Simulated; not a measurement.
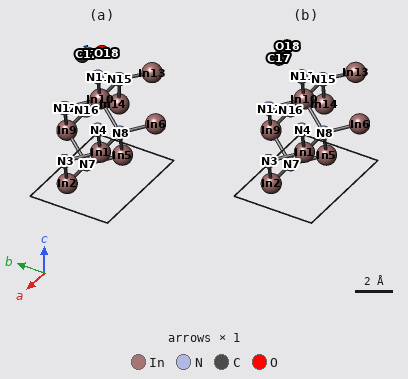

The structure of a slab of composition In8CN8O (cut from the F-43m phase) before (left) and after (right) a constrained relaxation, at one scale. The blue arrows give the displacements, at their true length.

The picture is a ball-and-stick view of the cell of the calculation, outlined in the plane, without the vacuum (origin shifted), seen from a free direction.

Case: 1 CO a cell, flat, over a hollow In-N-N site. The slab is the (1 1 0) face of InN with CO on it. 8 atoms are held fixed.

Computed with DFT PBE+D3(BJ), scalar-relativistic, plane waves, PAW. Set-up: plane-wave cutoff 420 eV; k-point mesh 3 × 4 × 1; occupations gaussian; smearing width 0.1 eV; no spin polarisation; dipole correction; atoms relaxed in a fixed cell; force threshold 0.04 eV/Å; at most 100 steps.

> Describe what moved and what it gained.

The atom that moves furthest is O18 (1.16 Å at 66° to the normal (+c side)). By element the largest moves are O 1.16 Å, C 0.84 Å, In 0.08 Å, N 0.03 Å. The lattice vectors keep their values. Some distances before and after: In14–C17 3.573 → 2.694 Å, In5–N12 2.215 → 2.194 Å, In14–N15 2.079 → 2.097 Å, C17–O18 1.150 → 1.136 Å. Bond angles that change, for instance: N15–In14–N16 117.0° → 112.8°, N15–In13–N16 117.0° → 119.1°, In10–N15–In14 101.4° → 103.6°. After 12 accepted moves (13 points after the start) the energy has fallen by 0.587 eV per cell of the calculation. Largest force component left free by the constraints: 1.4 eV/Å at the start, 0.02 eV/Å at the end. The line search rejected the trial step at point 5 of the run, counted from 0. Cost: 5.3 min on 4 threads of Arm Neoverse V1, on a shared host, peak memory 2 GiB.

Limits of the set-up: the periodic images lie only 5.0 Å apart, so the values are limited by the cell's size.
